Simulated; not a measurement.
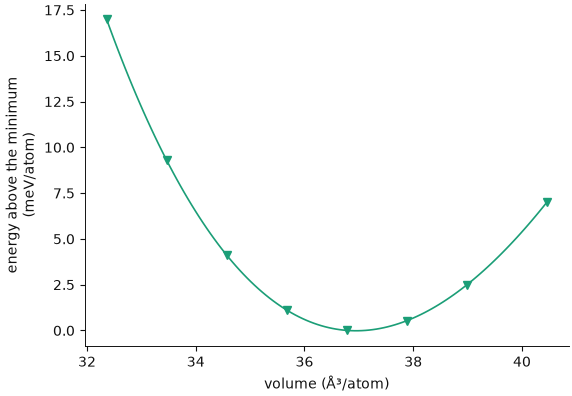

The figure shows the energy above the minimum against volume for Na, space group Im-3m (No. 229).

Starting cell:
```yaml
crystal:
  lattice:
    - [-2.09491, 2.09491, 2.09491]
    - [2.09491, -2.09491, 2.09491]
    - [2.09491, 2.09491, -2.09491]
  atoms:
    - { symbol: Na, position: [0.00000, 0.00000, 0.00000] }
```

Method: third-order Birch-Murnaghan fit to density functional energies at scaled volumes of the given relaxed cell, shape and atoms relaxed at each volume (as far as symmetry leaves them free); energies count from the fitted minimum; plane waves with PAW datasets, Γ-centred k mesh. Level: PBE, no spin polarisation.

```json
{"setting": "wave cutoff", "value": "420 eV"}
{"setting": "k mesh", "value": "14×14×14"}
{"setting": "occupations", "value": "Gaussian"}
{"setting": "smearing width", "value": "0.1 eV"}
```

From this curve and the settings, what does the calculation give for the pressure at the same points?

The pressure falls from 1.32 GPa at volume 32.362 Å³/atom to −0.59 GPa at 40.453 Å³/atom, and changes sign near 37.0 Å³/atom.

```
volume (Å³/atom)  pressure (GPa)
          32.362            1.32
          33.466            0.93
          34.569            0.59
          35.672            0.29
          36.775            0.04
          37.879           -0.18
          38.982           -0.38
          40.453           -0.59
```

Wall times, where recorded: PBE single point (7 runs), 1.5 to 2.7 s each; PBE cell relaxation, 8.8 s. They ran on one thread of Arm Neoverse V1. Launch command: `dft run input.yaml --threads 1 --pin off --max-ram 2560MiB --backend cpu --events-out ev --progress --plain --runs-dir out`. This isn't a like-for-like benchmark. The hosts were shared, and the program was a development build.
